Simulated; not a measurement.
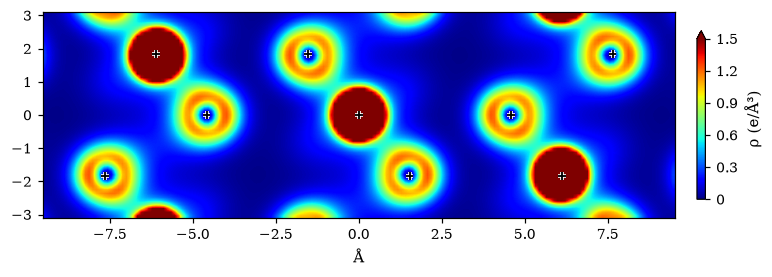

The valence charge density (pseudo) on a plane through atoms (crosses mark nuclei in the plane).

These are results of Kohn-Sham DFT of a periodic cell, PBEsol, built-in PAW, not measurements.

Candidates:
A. Si, a = 3.30 Å, b = 3.30 Å, c = 2.68 Å, α = 90.00°, β = 90.00°, γ = 90.00°. Space group I4/mmm; a cell that goes back to a database of computed crystals (as listed there, or changed since), not necessarily the ambient phase; computed pressure about −3 GPa in this cell.
B. MoS$_{2}$, a = 3.17 Å, b = 3.17 Å, c = 18.34 Å, α = 90.00°, β = 90.00°, γ = 120.00°. Space group R-3m; not relaxed (largest force 0.7 eV/Å); computed pressure about 3 GPa in this cell.
C. TiAl, a = 3.02 Å, b = 3.02 Å, c = 3.02 Å, α = 90.00°, β = 90.00°, γ = 90.00°. Space group Pm-3m; a cell that goes back to a database of computed crystals (as listed there, or changed since), not necessarily the ambient phase; computed pressure about 20 GPa in this cell.

Which candidate gave the map?

Candidate B: MoS$_{2}$ on the (110) plane of the conventional cell, which holds Mo and S. Mo–S (2.39 Å): the density is about 0.6 e/Å³ at the midpoint.

Time and hardware: 3 timed runs behind this took 1.6 to 5.7 s of wall time each, on 2 threads of Intel Xeon 6975P-C (Granite Rapids) or Intel Xeon at 2.5 GHz (Skylake/Cascade Lake). For example: PBEsol cell relaxation (2 atoms), 1.6 s; PBEsol single point, 5.7 s. Each time covers all that its run computed. The hosts were shared with other jobs. The program was a development build.
